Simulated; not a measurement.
**Run report: TiN, band-structure calculation**

- system: TiN (Fm-3m, 2 atoms in the cell)
- method: DFT PBE, scalar-relativistic, plane waves, PAW, no spin polarisation

The structure derives from an entry of the Crystallography Open Database. Figures and captions count atoms from 1; the log counts them from 0 in places.

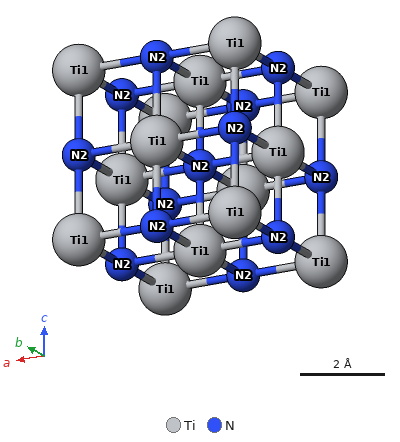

Figure 1. The input geometry (ball-and-stick view of the cell 4 times as large as that of the calculation, set on its symmetry axes, seen at an oblique angle; atoms are numbered from 1 in the order of the input). Near neighbours in the crystal (not all of them lie inside the picture): Ti has 6 N at 2.12 Å; N has 6 Ti at 2.12 Å.

## Input file
```yaml
crystal:
  lattice:
    - [0.0, 2.1233653585, 2.1233653585]
    - [2.1233653585, 0.0, 2.1233653585]
    - [2.1233653585, 2.1233653585, 0.0]
  atoms:
    - { symbol: Ti, position: [0.0, 0.0, 0.0] }
    - { symbol: "N", position: [0.5, 0.5, 0.5] }
basis:
  ecutwfc: 420
kpoints:
  mp_grid: { grid: [18, 18, 18] }
  band_path:
    path:
      - [[0.0, 0.0, 0.0], [0.5, 0.0, 0.5], [0.625, 0.25, 0.625]]
      - [[0.375, 0.375, 0.75], [0.0, 0.0, 0.0], [0.5, 0.5, 0.5], [0.5, 0.25, 0.75], [0.5, 0.0, 0.5]]
    npoints: 14
hamiltonian:
  xc: pbe
scf:
  occupations: { method: gaussian, width: 0.1 }
  n_extra_bands: 6
output:
  forces: true
  stress: true
  eigenvalues: true
  populations: true
  dos: { projected: true, de: 0.02, nscf_kmesh: { grid: [27, 27, 27] } }
  bader: true
  write_density: true
  write_potential: true
  elf: true
  volumetric_format: npy
```

Hardware: 1 thread of Intel Xeon @ 2.50GHz (Skylake/Cascade Lake), 189 GiB of memory available, shared host.

Run as:
```bash
dft run input.yaml --threads 1 --pin off --max-ram 2560MiB --backend cpu --events-out ev --progress --plain --runs-dir out
```

## Output
```
scf.n_extra_bands = 6 over 9 filled bands (N_el = 17.0): the run solves 15 bands
Engine: dft, x86_64-unknown-linux-gnu
Pseudopotentials: kind: paw
Pseudopotential: Ti, paw, valence charge 12, recommended cutoff 420 eV (normal), Ti.paw
Pseudopotential: N, paw, valence charge 5, recommended cutoff 420 eV (normal), N.paw
Functional definition: PBE
  parameter kappa = 0.804
  parameter beta = 0.06672455060314922
  exchange = pbe_x(kappa = kappa, mu = beta*pi^2/3)
  correlation = pbe_c(beta = beta)
Crystal: 2 atoms, lattice volume = 19.147 Å³
Basis set: ecut = 420 eV, 339 PW (Γ), exchange–correlation on 48×48×48 points (8 copies of the dense FFT grid, shifted against one another)
Bands: 15, of which v1, the nominal top of the filled ones, is band 9 counted from 1 (8 counted from 0)
Symmetry: 48 space group operations
Space group: Fm-3m (ITA 225), of the structure as read, at distance tolerance 2.7e-5 Å
k-points: 195 of 5832
Non-local potential: Ti, projectors of the file, l = 0: 3, l = 1: 2, l = 2: 3, l = 3: 1
Non-local potential: N, projectors of the file, l = 0: 2, l = 1: 2, l = 2: 1
PAW form: soft (Blöchl's): semilocal exchange-correlation on the pseudo side does not see the compensation charge
PAW one-centre angular grid: Ti, 590 points (default); XC on 64 Gauss nodes
PAW one-centre angular grid: N, 110 points (default); XC on 64 Gauss nodes
Initial density: superposition of atomic densities (neutral atoms: chi_scale 0, normalization atom), corrected by the library's trained network
Initial wavefunctions: pseudopotential atomic-orbital guess
Functional: x = pbe(κ = 0.804, μ = 0.2195149727645171), c = pbe(β = 0.06672455060314922)
SCF iter   1: F=—  HF=-2887.109996 eV  |F-HF|=—  |Δ(HF+E_count)|=         —  Δρ=1.74e-3  dr2=3.71e-4  ethr=1.77e-3  ⟨swp⟩=4.6  Hψ=13702  notcnv=0
preconditioner: auto → none  [metal: Δε(μ)=0.037 eV  Ē_g=12.153 eV  σ=0.100 eV  W_gap=0.20  n_scr=8 (ndim 8)  ℏωp=25.5 eV  f_vac=0.000  D(μ)=0.85/eV (n_scr^D=8)  sad-step TF]
SCF iter   2: F=—  HF=-2887.109548 eV  |F-HF|=—  |Δ(HF+E_count)|=   4.48e-4  Δρ=1.07e-3  dr2=1.68e-4  ethr=2.18e-6  ⟨swp⟩=1.5  Hψ=4762  notcnv=0
SCF iter   3: F=—  HF=-2887.109579 eV  |F-HF|=—  |Δ(HF+E_count)|=   3.05e-5  Δρ=1.31e-4  dr2=3.35e-6  ethr=9.90e-7  ⟨swp⟩=2.0  Hψ=3177  notcnv=0
SCF iter   4: F=—  HF=-2887.109581 eV  |F-HF|=—  |Δ(HF+E_count)|=   1.67e-6  Δρ=3.26e-5  dr2=9.95e-8  ethr=1.97e-8  ⟨swp⟩=2.1  Hψ=4057  notcnv=0
iter 5 did not close the SCF: its close was put off for the readings that it lacked (scf_convergence_deferred on its scf_iter line)
SCF iter   5: F=-2887.109581 eV  HF=-2887.109581 eV  |F-HF|=3.91e-11  |Δ(HF+E_count)|=   5.42e-8  Δρ=2.71e-6  dr2=7.72e-10  ethr=5.85e-10  ⟨swp⟩=2.8  Hψ=4242  notcnv=0
SCF iter   6: F=-2887.109581 eV  HF=-2887.109581 eV  |F-HF|=3.64e-12  |Δ(HF+E_count)|=  1.71e-10  Δρ=4.11e-7  dr2=2.05e-11  ethr=4.54e-12  ⟨swp⟩=5.6  Hψ=13732  notcnv=0
SCF 1 converged in 6 iterations: F = -2887.109581 eV  dr2 = 2.05e-11
  greatest PAW one-centre occupation: 0.999 electrons in one spin orbital (limit 2), on the Ti atom at site 0 (counted from 0), in its partial waves of l = 0
NSCF: frozen V_eff on 86 k-points
NSCF: frozen V_eff on 560 k-points
SCF converged after 6 iterations
Free energy (F): -2887.109581 eV
Harris-Foulkes:  -2887.109581 eV  (|F-HF|=3.64e-12)
Internal energy: -2887.105302 eV  (E = F + TS)
E sigma→0 (E₀):  -2887.107441 eV
Entropy (-TS):   -0.004279 eV (-2.139 meV/atom)
Fermi energy:    17.070754 eV
--- Per-component energies (eV) ---
  E_band       = -93.052104
  E_kinetic    = 406.347357
  E_local      = -790.541962  (includes V_loc(G=0)·N_el)
  E_nonlocal   = 51.267404
  E_hartree    = 314.952039
  E_xc         = -159.773948
  E_vxc        = -201.413894  (∫ρ·V_xc dr)
  E_paw        = -1174.003855  (= ΣΔE_a)
  E_vpaw       = -188.615248  (= ΣTr[D̂ρ^β])
  E_aug_tail   = 0.000217  (compensation charges beyond the density's cutoff)
  E_ewald      = -1535.352555
  E_smearing   = -0.004279  (= −TS)
  E_closure    = 0.000000  (closes the sum)
  Σ components = -2887.109581   (vs F -2887.109581, Δ=0.00e0)
--- Forces (eV/Å), atoms counted from 1 ---
  atom   1  Ti    -0.00000000     0.00000000    -0.00000000
  atom   2  N      0.00000000    -0.00000000     0.00000000
  max |Σ_I F_I| component: 1.28e-29 eV/Å
--- Stress (GPa, compression-positive) ---
        0.033036       0.000000      -0.000000
        0.000000       0.033036       0.000000
        0.000000       0.000000       0.033036
  P = ⅓ Tr σ = 0.0330 GPa (0.330 kbar)
--- Band table (eV; the first three rows and the last of 195) ---
  k-point 0: bands = ["-40.7729", "-16.7629", "-16.7629", "-16.7629", "-0.0297", "15.0217", "15.0217", "15.0217", "16.4588", "16.4588", "16.4588", "17.6512", "17.6512", "22.4222", "30.2195"]
  k-point 1: bands = ["-40.7700", "-16.7832", "-16.7646", "-16.7646", "0.0306", "14.6583", "14.7519", "14.7519", "16.5531", "16.5531", "16.6482", "17.9266", "17.9266", "22.5910", "30.2660"]
  k-point 2: bands = ["-40.7617", "-16.8412", "-16.7694", "-16.7694", "0.2069", "13.8775", "14.1893", "14.1893", "16.7539", "16.7539", "16.9671", "18.5819", "18.5819", "23.0401", "30.3338"]
  k-point 194: bands = ["-40.6458", "-17.1587", "-17.1021", "-16.9861", "1.8263", "11.4927", "11.7277", "11.7627", "17.5820", "18.3445", "19.4495", "20.1486", "20.9175", "28.8989", "29.2977"]
--- Löwdin populations: 2 sites ---
  site symbol       q [e]
     0     Ti     11.1503
     1      N      5.7867
  spilling = 0.003705 (of n_electrons = 17.000000)
--- Bader charges: 2 sites ---
  site symbol  charge [e]  shift [e]
     0     Ti      1.7493     0.0002
     1      N     -1.7493     0.0002
  estimated error of the sums over rays = 3.7e-4 e
```

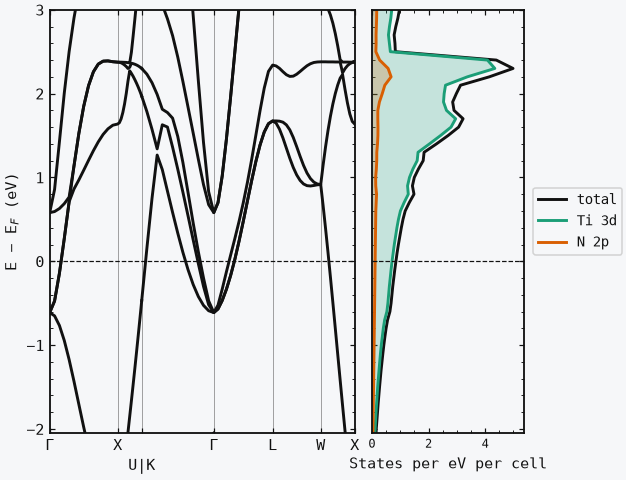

Figure 2. Band structure along Γ–X–U|K–Γ–L–W–X and density of states (projected on Löwdin-orthogonalised atomic shells), with energies from the Fermi level. Bands cross the Fermi level: a metal at this level of theory.

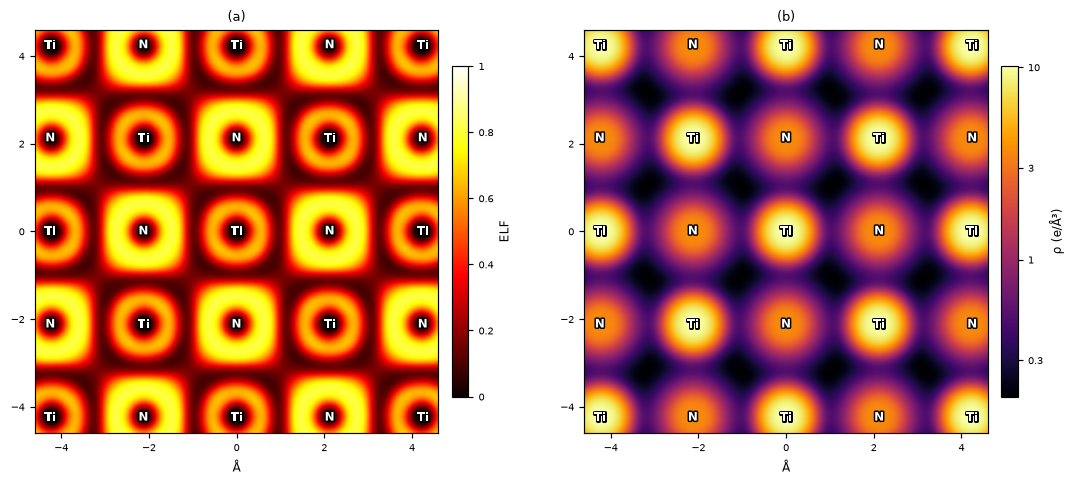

Figure 3. (a) ELF; (b) valence electron density on the (010) plane of the conventional cell. The section cuts through Ti and N sites. Ti–N (2.12 Å): ρ at the midpoint is about 0.5 e/Å³; the ELF is about 0.20 at the midpoint (no shared pair; the contact is polar). Away from the nuclei the density in this plane falls to 0.19 e/Å³ at its lowest. The strong features right at Ti lie inside the PAW spheres (semicore, d or f shells) and say nothing about bonding. In a PAW calculation such maps are meaningful between the atoms, not at the nuclei.

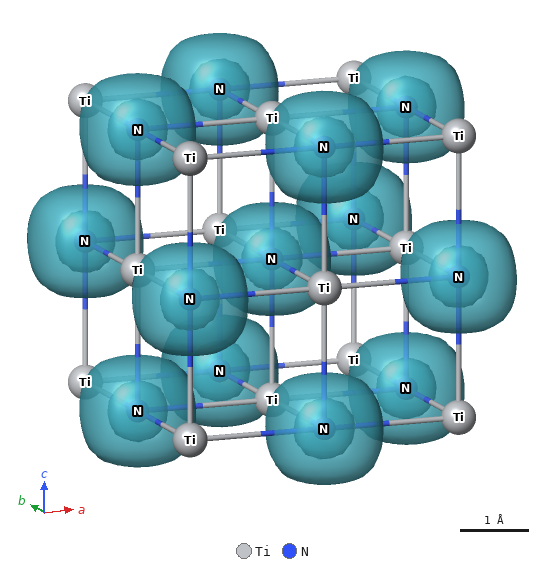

Figure 4. Isosurface of the ELF at 0.7 (cyan), seen slightly off an axis. Only the valence region is drawn (cores and ρ < 0.01 e/Å³ removed). Sticks mark near contacts. The outline is the cell set on symmetry axes. Profiles from the grid: Ti–N (2.12 Å): the ELF is about 0.20 at the midpoint (a polar contact without a shared pair, in a metal).

## Key numbers

```csv
quantity,value
outcome,converged
space group (tolerance 0.01 Å),Fm-3m (225)
electrons treated,17
free energy,−2887.1096 eV
Fermi energy,17.071 eV
gap on the k-point mesh,none (metallic)
pressure,0.03 GPa
largest force (length of the vector),under 0.001 eV/Å
wall time,66 s
peak memory,0.37 GiB
```

The cell holds an odd number of electrons but the run has no spin polarisation.
